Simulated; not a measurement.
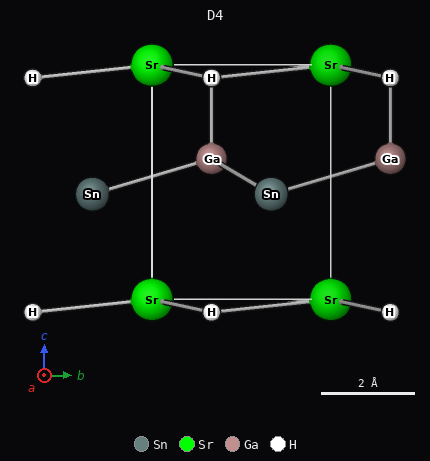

Solid SrGaSnH (set up in P3m1), relaxed (cell and atoms) with several dispersion corrections. The picture shows the result with D4. A ball-and-stick model of the cell of the calculation, seen along the a axis.

Computed with an electronic-structure code: PBE, built-in PAW. Settings: plane-wave cutoff 420 eV; k-point mesh 7 × 7 × 5; occupations fermi-dirac; smearing width 0.05 eV; no spin polarisation; cell and atoms relaxed; force threshold 0.01 eV/Å.

| dispersion correction | volume (Å³/atom) | a (Å) | c (Å) |
| --- | --- | --- | --- |
| D4 | 21.557 | 4.443 | 5.043 |
| none | ? | ? | ? |
| D3(BJ)-ATM | 21.581 | 4.449 | 5.037 |
| D3(BJ) | 21.473 | 4.444 | 5.022 |

One row is withheld. What does the calculation give there?

Answer. With none the volume is the largest of the series, above D3(BJ)-ATM (21.581). The calculation gives 22.543 Å³/atom (a = 4.487 Å, c = 5.171 Å). In order of volume: D3(BJ) < D4 < D3(BJ)-ATM < none; the spread is 5.0 %.

Whether another phase lies lower wasn't checked.

Run times: 4 timed runs behind this (inputs of 4 atoms) took 20 to 33 s of wall time each, on 2 threads of Arm Neoverse V2. Among them: PBE cell relaxation, 20 s; PBE+D3(BJ) cell relaxation, 31 s; PBE+D4 cell relaxation, 33 s. Each time covers all that its run computed. The hosts were shared, so the times are rough. The program was a development build.
